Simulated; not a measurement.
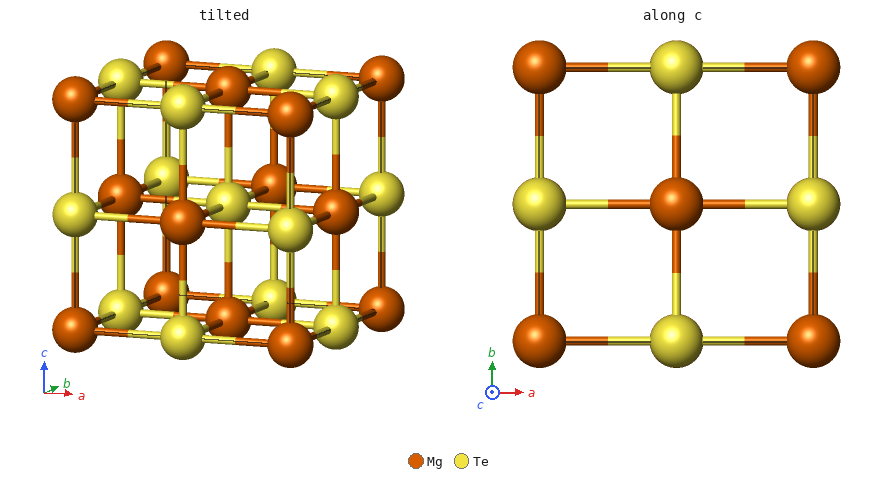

An orthographic ball-and-stick view of the structure, slightly off an axis and along the c axis. The edges of the conventional unit cell are marked. Cell: a = 5.95 Å, b = 5.95 Å, c = 5.95 Å, α = 90.00°, β = 90.00°, γ = 90.00°.

The initial geometry was a structure listed in the Materials Project. Earlier steps of the study may have refined or changed the cell and positions. It went into a calculation with the program.

State composition, symmetry and coordination.

Answer. The solid is MgTe. Space group Fm-3m (No. 225), lattice face-centred cubic. Its structure type: rock salt (NaCl type). Content of the cell: 4 Mg, 4 Te (Z = 4). Each Mg has six Te in an octahedral arrangement at about 3.0 Å. Te is coordinated by six Mg in an octahedral arrangement at about 3.0 Å. The bonds build a three-dimensional framework.

Results below were computed with an electronic-structure code, DFT r2SCAN, scalar-relativistic, plane waves, PAW; the settings were a cutoff energy of 500 eV, k-points about 0.23 Å⁻¹ apart, Gaussian smearing of 0.02 eV, no spin polarisation.

How large a gap does the method give, if there is one?

Answer. A semiconductor at this level, with a gap of 1.00 eV, indirect.

List the Bader charges.

Answer. Mg +1.65 e; Te -1.65 e.

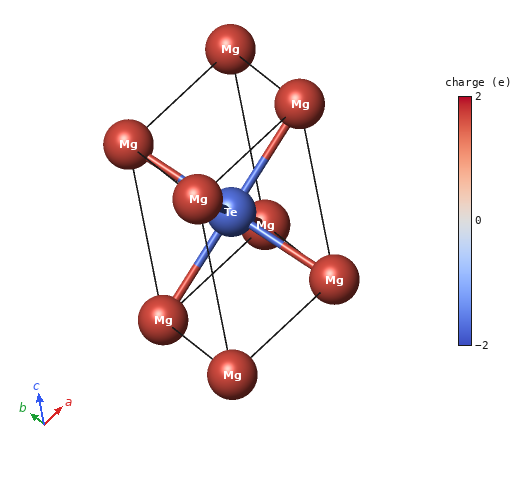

The atoms coloured by those charges. The run's cell of 2 atoms is drawn, so axes and origin can differ from the first picture.

Does the calculation find this structure at rest?

Answer. Yes. All forces vanish to within 0.01 eV/Å. The pressure is 0.0 GPa, close to zero.

Timing: the r2SCAN single point behind this (2 atoms in its input) took 23 s (wall time) on one thread of Arm Neoverse V1. Command: `dft run input.yaml --threads 1 --pin off --max-ram 2560MiB --backend cpu --events-out ev --progress --plain --runs-dir out`. The host was shared, so the time is rough. The program was a development build.
